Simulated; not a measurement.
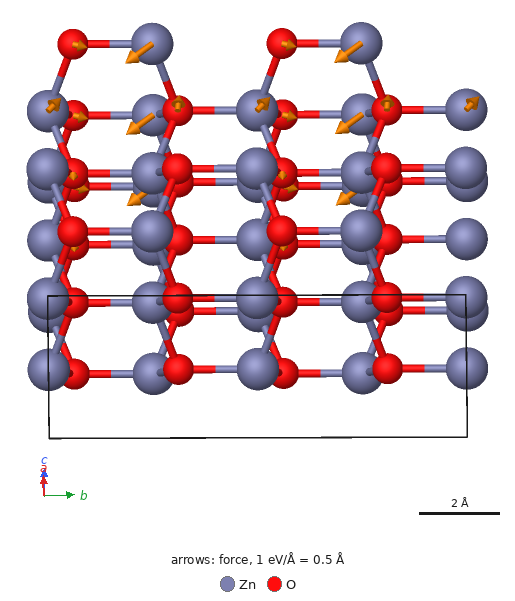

Starting geometry of a slab of composition ZnO (cut from the P6_3mc phase) with the computed forces as orange arrows. Style: ball-and-stick. Shown: the 1 × 2 repeat of the cell, outlined in the plane, without the vacuum (origin shifted), from a free direction.

Case: clean slab, lower planes held. The slab is the (1 0 0) face of ZnO. 12 atoms are held fixed.

Computed with an electronic-structure code, DFT PBE, scalar-relativistic, plane waves, PAW. Settings: plane-wave cutoff 420 eV; k-point mesh 3 × 3 × 1; occupations gaussian; smearing width 0.05 eV; no spin polarisation; dipole correction; atoms relaxed in a fixed cell; force threshold 0.03 eV/Å; at most 70 steps.

Is this structure relaxed? If not, where do the atoms go?

It isn't relaxed: the largest force vector, on Zn atoms, is 1.82 eV/Å. The final displacements follow the starting forces only in part (cosine between the two patterns 0.71). Over 5 geometry steps the energy falls by 0.755 eV per cell of the calculation. The largest force component left free by the constraints goes from 1.4 to 0.023 eV/Å. The largest moves, 0.42 Å, are those of Zn atoms. By element the largest moves are Zn 0.42 Å, O 0.07 Å. The cell doesn't change. Near-neighbour distances that change, for instance: O–Zn 2.007 → 1.863 Å, O–Zn 1.999 → 2.103 Å, O–Zn 1.999 → 1.931 Å, O–Zn 1.999 → 2.061 Å. Among the angles between lasting bonds that change: Zn–O–Zn 110.3° → 99.0°, O–Zn–O 108.7° → 118.6°, Zn–O–Zn 108.7° → 114.7°. The run took 99 s on 4 threads of Arm Neoverse V2, with other jobs on the host, peak memory 1.9 GiB.
